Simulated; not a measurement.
The calculation's input:

```
crystal:
  lattice:
    - [1.3671773232, -2.4760072259, 0.0]
    - [1.3671773232, 2.4760072259, 0.0]
    - [0.0, 0.0, 5.2141724813]
  atoms:
    - { symbol: Au, position: [0.66532797, 0.33467203, 0.25] }
    - { symbol: Au, position: [0.33467203, 0.66532797, 0.75] }
basis:
  ecutwfc: 420
kpoints:
  mp_grid: { grid: [22, 22, 12] }
hamiltonian:
  xc: pbesol
scf:
  occupations: { method: gaussian, width: 0.15 }
output:
  forces: true
  stress: true
  eigenvalues: true
  write_density: true
  write_potential: true
  elf: true
  volumetric_format: npy
```

Run with:

```sh
dft run input.yaml --threads 1 --pin off --max-ram 2560MiB --backend cpu --events-out ev --progress --plain --runs-dir out
```

Below, planes, directions and counts refer to the conventional cell (a = 2.73 Å, b = 4.95 Å, c = 5.21 Å, α = 90.00°, β = 90.00°, γ = 90.00°).

Space group Cmcm; a cell that goes back to a database of computed crystals (as listed there, or changed since), not necessarily the ambient phase; computed pressure about −2 GPa in this cell.

The calculation used DFT PBEsol, scalar-relativistic, plane waves, PAW.

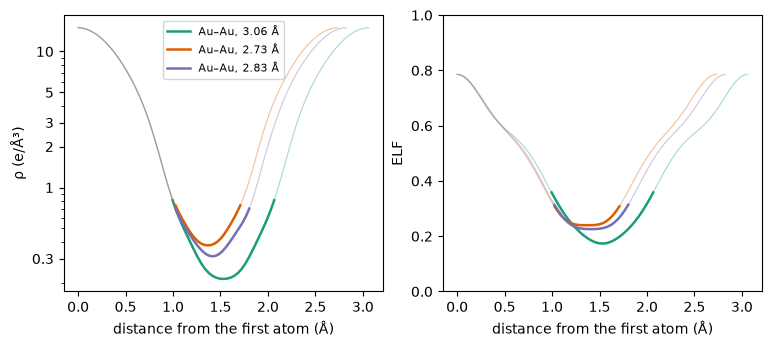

Au. Valence charge density (pseudo) and ELF along straight lines between neighbouring atoms. Thin, pale parts lie inside the atomic spheres.

The density is the valence pseudo-density of a PAW calculation; it isn't the true density close to the nuclei.

Compare the contacts.

Answer. Au–Au (3.06 Å): ρ is about 0.21 e/Å³ halfway; the ELF is about 0.15 at the midpoint; no localised pair shows between them.
Au–Au (2.73 Å): ρ at the midpoint is about 0.38 e/Å³; the ELF is about 0.25 at the midpoint (no shared electron pair shows on this line).
Au–Au (2.83 Å): ρ is about 0.31 e/Å³ halfway; the ELF is about 0.25 at the midpoint (no shared electron pair shows on this line).

A run of the PBEsol single point behind this (2 atoms in its input) needed 21 s of wall time on one thread of Intel Xeon 6975P-C (Granite Rapids), with a peak memory of 0.77 GiB. The host was shared, and the program was a development build.
